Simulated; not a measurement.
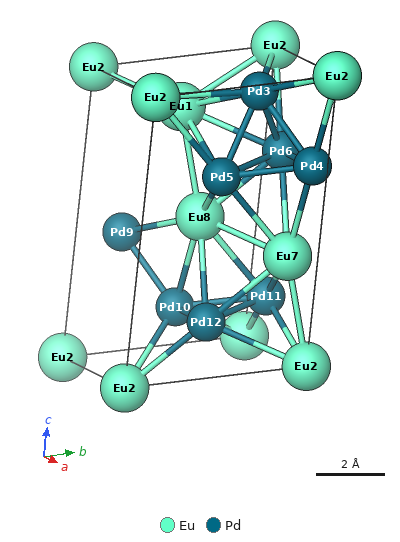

Fig. 1: The structure (ball-and-stick view of the reduced cell, seen slightly off an axis; atoms are numbered from 1 in the order of the input).

## Single-point calculation of EuPd2 (part 1 of 2)

EuPd2 (Fd-3m, 12 atoms in the cell), computed with DFT PBE+U, scalar-relativistic, plane waves, PAW, Ueff = 6 eV on Eu f, spin-polarised.

The structure derives from a Materials Project entry. Figures and captions count atoms from 1; the log counts them from 0 in places.

Output:
```
basis.fft_grid_basis auto: the FFT boxes are laid along the combinations [[1, 0, -1], [0, 1, -1], [0, 0, 1]] of the cell's own vectors, 5.575, 5.575 and 9.656 Å long. The dense box has 40×40×72 points. Along the cell's own vectors, as sized, it would have 72×72×72, 3.24 times as many. Of the 24 symmetry operations that the crystal satisfies within crystal.symmetry.tolerance (time reversal apart; of a slab, those that keep its plane) the dense box along the cell's own vectors carries 24, and the one as laid loses 16 of those. basis.fft_grid_basis: typed keeps the cell's own vectors: state it where this run's energies or levels are differenced outside the engine with another run's, or held beside a run that keeps those vectors.
Eu: projections on atomic orbitals take those of the free atom [Kr 4d10] 4f7 5s2 5p6 5d0 6s2, of charge +0.00 (hamiltonian.pseudopotentials.projection_atoms); the dataset's partial waves leave at most 1.0e-3 of an orbital's norm unspanned inside its sphere
Pd: projections on atomic orbitals take those of the free atom [Ar 3d10] 4s2 4p6 4d10, of charge +0.00 (hamiltonian.pseudopotentials.projection_atoms); the dataset's partial waves leave at most 1.0e-5 of an orbital's norm unspanned inside its sphere
Engine: dft, x86_64-unknown-linux-gnu
Pseudopotentials: kind: paw
Pseudopotential: Eu, paw, valence charge 17, recommended cutoff 420 eV (normal), Eu.paw
Pseudopotential: Pd, paw, valence charge 18, recommended cutoff 420 eV (normal), Pd.paw
Functional definition: PBE
  parameter kappa = 0.804
  parameter beta = 0.06672455060314922
  exchange = pbe_x(kappa = kappa, mu = beta*pi^2/3)
  correlation = pbe_c(beta = beta)
Crystal: 12 atoms, lattice volume = 245.016 Å³
Basis set: ecut = 420 eV, 4813 PW (Γ), FFT grids on a1−a3, a2−a3, a3, exchange–correlation on 80×80×144 points (8 copies of the dense FFT grid, shifted against one another)
Bands: 144, of which v1, the nominal top of the filled ones, is band 106 counted from 1 (105 counted from 0)
Symmetry: 24 space group operations
Space group: Fd-3m (ITA 227), of the structure as read, at distance tolerance 6.3e-5 Å
Magnetic group: BNS 227.128 (UNI 1630), of the structure as read, at distance tolerance 6.3e-5 Å
k-points: 32 of 216
Non-local potential: Eu, projectors of the file, l = 0: 3, l = 1: 2, l = 2: 2, l = 3: 3
Non-local potential: Pd, projectors of the file, l = 0: 2, l = 1: 2, l = 2: 2, l = 3: 1
PAW form: soft (Blöchl's): semilocal exchange-correlation on the pseudo side does not see the compensation charge
PAW one-centre angular grid: Eu, 590 points (default); XC on 64 Gauss nodes
PAW one-centre angular grid: Pd, 590 points (default); XC on 64 Gauss nodes
Initial density: read from a saved state, or passed on in memory by an earlier SCF of this step, an earlier step, the calling program or the single point that the run made first
Starting moments: Σ|m| = 28 μB on 4 of 12 sites; this step starts from the density that it was given
Initial wavefunctions: pseudopotential atomic-orbital guess
Functional: x = pbe(κ = 0.804, μ = 0.2195149727645171), c = pbe(β = 0.06672455060314922)
iter 1 solved again at ethr=9.77e-6 eV; its pass at ethr=3.10e-3 eV (dr2=2.07e-2 eV) is discarded
SCF iter   1: F=—  HF=-90856.032182 eV  |F-HF|=—  |Δ(HF+E_count)|=         —  Δρ=4.35e-3 (↑4.35e-3 ↓1.77e-3)  dr2=2.01e-2  dr2_m=1.67e-2  M=28.251 μB ∫|m|=29.358 μB  β_m=0.30  ethr=9.77e-6  ⟨swp⟩=3.0  Hψ=55280  notcnv=0
preconditioner: auto → Kerker (q_TF=auto, 2.663 Å⁻¹)  [metal: Δε(μ)=0.012 eV  Ē_g=10.494 eV  σ=0.050 eV  W_gap=0.13  n_scr=90 (ndim 8)  ℏωp=28.1 eV  f_vac=0.000  D(μ)=6.93/eV (n_scr^D=48)]
spin=Collinear: Kerker preconditioning applied to the charge; magnetization (m = ρ↑ − ρ↓) channel mixes plain (no charge-response kernel on spin).
SCF iter   2: F=—  HF=-90856.032474 eV  |F-HF|=—  |Δ(HF+E_count)|=   2.93e-4  Δρ=2.90e-3 (↑2.90e-3 ↓1.60e-3)  dr2=5.89e-3  dr2_m=9.07e-3  M=28.269 μB ∫|m|=29.352 μB  β_m=0.59  ethr=9.47e-6  ⟨swp⟩=1.3  Hψ=9266  notcnv=0
SCF iter   3: F=—  HF=-90856.034853 eV  |F-HF|=—  |Δ(HF+E_count)|=   2.38e-3  Δρ=9.31e-4 (↑9.31e-4 ↓4.59e-4)  dr2=1.04e-3  dr2_m=9.68e-4  M=28.325 μB ∫|m|=29.299 μB  β_m=0.66  ethr=2.78e-6  ⟨swp⟩=1.8  Hψ=11785  notcnv=0
SCF iter   4: F=—  HF=-90856.035096 eV  |F-HF|=—  |Δ(HF+E_count)|=   2.43e-4  Δρ=1.81e-4 (↑1.44e-4 ↓1.81e-4)  dr2=9.10e-5  dr2_m=3.35e-5  M=28.357 μB ∫|m|=29.270 μB  β_m=0.67  ethr=4.90e-7  ⟨swp⟩=2.2  Hψ=15880  notcnv=0
SCF iter   5: F=—  HF=-90856.035563 eV  |F-HF|=—  |Δ(HF+E_count)|=   4.67e-4  Δρ=7.20e-5 (↑7.20e-5 ↓7.11e-5)  dr2=2.15e-5  dr2_m=4.17e-6  M=28.360 μB ∫|m|=29.260 μB  β_m=0.73  ethr=4.29e-8  ⟨swp⟩=2.0  Hψ=13039  notcnv=0
SCF iter   6: F=—  HF=-90856.035563 eV  |F-HF|=—  |Δ(HF+E_count)|=   4.97e-8  Δρ=2.31e-5 (↑1.92e-5 ↓2.31e-5)  dr2=3.62e-6  dr2_m=5.06e-7  M=28.362 μB ∫|m|=29.251 μB  β_m=0.84  ethr=1.02e-8  ⟨swp⟩=2.0  Hψ=13615  notcnv=0
SCF iter   7: F=—  HF=-90856.035563 eV  |F-HF|=—  |Δ(HF+E_count)|=   5.32e-7  Δρ=9.92e-6 (↑9.70e-6 ↓9.92e-6)  dr2=1.23e-6  dr2_m=2.71e-8  M=28.361 μB ∫|m|=29.251 μB  β_m=0.92  ethr=1.71e-9  ⟨swp⟩=2.2  Hψ=14360  notcnv=0
SCF iter   8: F=—  HF=-90856.035563 eV  |F-HF|=—  |Δ(HF+E_count)|=   1.70e-8  Δρ=8.99e-6 (↑8.99e-6 ↓8.55e-6)  dr2=1.04e-6  dr2_m=2.00e-8  M=28.361 μB ∫|m|=29.251 μB  β_m=0.78  ethr=5.81e-10  ⟨swp⟩=2.0  Hψ=15334  notcnv=0
SCF iter   9: F=-90856.035563 eV  HF=-90856.035563 eV  |F-HF|=5.19e-8  |Δ(HF+E_count)|=   1.24e-7  Δρ=2.36e-6 (↑2.36e-6 ↓1.65e-6)  dr2=6.57e-8  dr2_m=1.37e-9  M=28.361 μB ∫|m|=29.251 μB  ethr=4.72e-11  ⟨swp⟩=4.5  Hψ=34500  notcnv=0
SCF 1 converged in 9 iterations: F = -90856.035563 eV  dr2 = 6.57e-8
  greatest PAW one-centre occupation: 1.001 electrons in one spin orbital (limit 2), on the Eu atom at site 7 (counted from 0), in its partial waves of l = 0
SCF converged after 9 iterations
Magnetization: 28.3607 μB (120.1803 up, 91.8197 down)
Absolute magnetization: 29.2514 μB (∫|ρ↑−ρ↓|, with the PAW one-centre terms)
Spin contamination: 0.1756 ħ² per cell (⟨S²⟩ above its minimum at these occupations)
Per-site moments (μB) at R_I (Å): [(6.957109223130589, 1.3482545578526477), (6.957109223130589, 1.3482545578526475), (-0.04963332066492058, 1.149795350255605), (-0.051454416235065914, 1.1497953502556049), (-0.05145441623506631, 1.1497953502556049), (-0.051454416235065165, 1.149795350255605), (6.957109223130591, 1.3482545578526475), (6.957109223130586, 1.3482545578526475), (-0.04963332066492173, 1.1497953502556049), (-0.05145441623506538, 1.149795350255605), (-0.05145441623506538, 1.149795350255605), (-0.05145441623506662, 1.1497953502556049)]
Free energy (F): -90856.035563 eV
Harris-Foulkes:  -90856.035563 eV  (|F-HF|=5.19e-8)
Internal energy: -90856.024971 eV  (E = F + TS)
E sigma→0 (E₀):  -90856.030267 eV
Entropy (-TS):   -0.010592 eV (-0.883 meV/atom)
Fermi energy:    15.877011 eV
--- Per-component energies (eV) ---
  E_band       = -1385.143032
  E_kinetic    = 5528.875680
  E_local      = -24120.129484  (includes V_loc(G=0)·N_el)
  E_nonlocal   = 3650.400045
  E_hartree    = 9848.486222
  E_xc         = -2061.580801
  E_vxc        = -2508.569894  (∫ρ·V_xc dr)
  E_hubbard    = 0.579494  (on-site DFT+U / exact-exchange correction)
  E_vhub       = -82.591413  (the Hubbard potential's part of the band-sum identity)
  E_paw        = -55569.621809  (= ΣΔE_a)
  E_vpaw       = -3550.103231  (= ΣTr[D̂ρ^β])
  E_aug_tail   = 0.001652  (compensation charges beyond the density's cutoff)
  E_ewald      = -28133.035970
  E_smearing   = -0.010592  (= −TS)
  E_closure    = 0.000000  (closes the sum)
  Σ components = -90856.035563   (vs F -90856.035563, Δ=0.00e0)
--- Forces (eV/Å), atoms counted from 1 ---
  atom   1  Eu     0.00133279     0.00133279    -0.00133279
  atom   2  Eu    -0.00133279    -0.00133279     0.00133279
  atom   3  Pd     0.00000000     0.00000000     0.00000000
  atom   4  Pd     0.00000000    -0.00000000     0.00000000
  atom   5  Pd    -0.00000000    -0.00000000     0.00000000
  atom   6  Pd     0.00000000    -0.00000000     0.00000000
  atom   7  Eu     0.00133279     0.00133279    -0.00133279
  atom   8  Eu    -0.00133279    -0.00133279     0.00133279
  atom   9  Pd     0.00000000     0.00000000     0.00000000
  atom  10  Pd     0.00000000    -0.00000000    -0.00000000
  atom  11  Pd    -0.00000000     0.00000000     0.00000000
  atom  12  Pd    -0.00000000    -0.00000000     0.00000000
  max |Σ_I F_I| component: 4.12e-18 eV/Å
--- Stress (GPa, compression-positive) ---
       -0.085139       0.045379      -0.045379
        0.045379      -0.085139      -0.045379
       -0.045379      -0.045379      -0.085139
  P = ⅓ Tr σ = -0.0851 GPa (-0.851 kbar)
--- Band table (eV; the first three rows and the last of 64) ---
  k-point 0 ↑: bands = ["-68.1187", "-68.1122", "-68.0898", "-68.0898", "-68.0896", "-68.0893", "-68.0893", "-68.0835", "-34.0415", "-33.9907", "-33.9047", "-33.9047", "-33.9044", "-33.8895", "-33.8895", "-33.8635", "-33.8635", "-33.8421", "-33.8380", "-33.8155", "-33.8155", "-33.8154", "-33.8154", "-33.7634", "-33.7633", "-33.7590", "-33.7590", "-33.7353", "-33.7353", "-33.7275", "-33.7275", "-33.7227", "-24.5397", "-24.5081", "-24.4483", "-24.4190", "-3.6601", "-3.6601", "-3.6328", "-3.6206", "-3.6193", "-3.6193", "-3.2043", "-3.1991", "-3.1980", "-3.1980", "-3.1515", "-3.1515", "9.8528", "11.0491", "11.2078", "11.6697", "11.6714", "11.6714", "11.9577", "12.0563", "12.0563", "12.3869", "12.3955", "12.3999", "12.3999", "12.6919", "12.6949", "12.6949", "12.7759", "12.7759", "13.1706", "13.2709", "13.2709", "13.2756", "13.2756", "13.3618", "13.5174", "13.5174", "13.6036", "13.7830", "13.7830", "13.7845", "13.7859", "13.7973", "13.8072", "13.8072", "13.8073", "13.8656", "13.8656", "13.8833", "13.8833", "13.9012", "13.9015", "13.9015", "13.9195", "13.9617", "13.9671", "13.9671", "13.9678", "14.0062", "14.0062", "14.0311", "14.0373", "14.0617", "14.0617", "14.0856", "14.4533", "14.4533", "14.5162", "14.5162", "14.5172", "14.5184", "14.5184", "14.5717", "14.5963", "14.5963", "14.6006", "14.6859", "14.6859", "15.8736", "15.8736", "15.8970", "15.8973", "15.9017", "15.9017", "16.7266", "16.7276", "16.7276", "17.4477", "17.4477", "17.5940", "17.6599", "17.6599", "17.7030", "18.1808", "18.1808", "18.3598", "18.3598", "18.3599", "18.7979", "21.5513", "21.5513", "21.8731", "22.0423", "22.0423", "22.6493", "22.6493", "23.0240"]
  k-point 1 ↑: bands = ["-68.1171", "-68.1109", "-68.0932", "-68.0911", "-68.0897", "-68.0893", "-68.0868", "-68.0835", "-34.0295", "-33.9791", "-33.9039", "-33.8980", "-33.8977", "-33.8903", "-33.8808", "-33.8625", "-33.8596", "-33.8579", "-33.8453", "-33.8315", "-33.8082", "-33.7999", "-33.7991", "-33.7697", "-33.7692", "-33.7642", "-33.7606", "-33.7469", "-33.7402", "-33.7377", "-33.7307", "-33.7257", "-24.5338", "-24.5031", "-24.4531", "-24.4243", "-3.7084", "-3.6696", "-3.6359", "-3.6353", "-3.6045", "-3.5619", "-3.2664", "-3.2173", "-3.1826", "-3.1809", "-3.1414", "-3.1127", "10.0893", "11.2049", "11.3525", "11.7116", "11.7805", "11.7842", "12.0082", "12.1073", "12.1970", "12.3660", "12.4228", "12.4410", "12.4634", "12.5690", "12.7134", "12.7241", "12.7676", "12.8438", "12.9410", "12.9484", "13.1887", "13.2710", "13.2807", "13.5054", "13.5592", "13.5790", "13.7370", "13.7376", "13.7483", "13.7499", "13.7672", "13.7691", "13.7861", "13.8050", "13.8137", "13.8494", "13.8592", "13.8744", "13.8794", "13.9023", "13.9059", "13.9180", "13.9449", "13.9493", "13.9560", "13.9838", "13.9955", "14.0077", "14.0083", "14.0133", "14.0514", "14.1099", "14.1251", "14.1450", "14.2969", "14.3186", "14.3631", "14.4181", "14.4802", "14.4813", "14.4938", "14.4981", "14.5095", "14.5443", "14.5580", "14.7140", "14.7808", "15.2905", "15.4464", "15.5682", "15.7318", "16.2146", "16.3020", "16.3477", "16.5580", "16.7697", "17.1073", "17.1688", "17.5086", "17.5379", "17.8746", "17.8981", "18.2701", "18.2832", "18.2843", "18.8578", "19.1789", "19.2988", "20.6916", "21.4402", "21.7436", "21.9310", "22.1075", "22.2769", "22.6148", "23.3987"]
```

Time and hardware: the PBE+U single point behind this (12 atoms in its input) needed 66 s (wall time) on 4 threads of Intel Xeon at 2.7 GHz, with a peak memory of 2.4 GiB. The command was `dft run input.yaml --threads 4 --pin off --max-ram 10240MiB --backend cpu --events-out ev --progress --plain --runs-dir out`. The host was shared, and the program was a development build.
